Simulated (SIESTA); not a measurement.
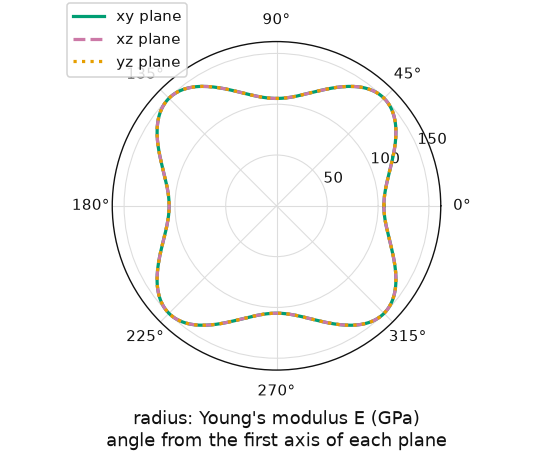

The picture above shows the Young's modulus as a function of direction in the xy, xz and yz planes.

How it was computed, with SIESTA 5.4.2: DFT in numerical atomic orbitals with pseudopotentials, no spin polarisation; elastic constants in Voigt order on the axes of the given cell. Level: PBEsol.

Q: For which of these solids was it computed?
A. HfO₂, Fm-3m (No. 225), 10.8 Å³/atom
B. CdS, F-43m (No. 216), 24.8 Å³/atom
C. BeSe, F-43m (No. 216), 17.1 Å³/atom

A: C, BeSe: E along x, y, z: 106, 106, 106 GPa. The others give: CdS, E along x, y, z: 27, 27, 27 GPa; HfO₂, E along x, y, z: 529, 529, 529 GPa.

For BeSe, limits of the calculation: mulliken charges of long orbitals; short basis over semicore shells.

For CdS, limits of the calculation: mulliken charges of long orbitals.

For HfO₂, limits of the calculation: mulliken charges of long orbitals; short basis over semicore shells.

Time and hardware: 3 timed runs behind this (PBEsol elastic-constant; inputs of 2 to 3 atoms) needed 5.4 to 14 min of wall time each, on one thread of various AMD EPYC and Arm Neoverse processors. The hosts were shared with other jobs, which can slow a run.
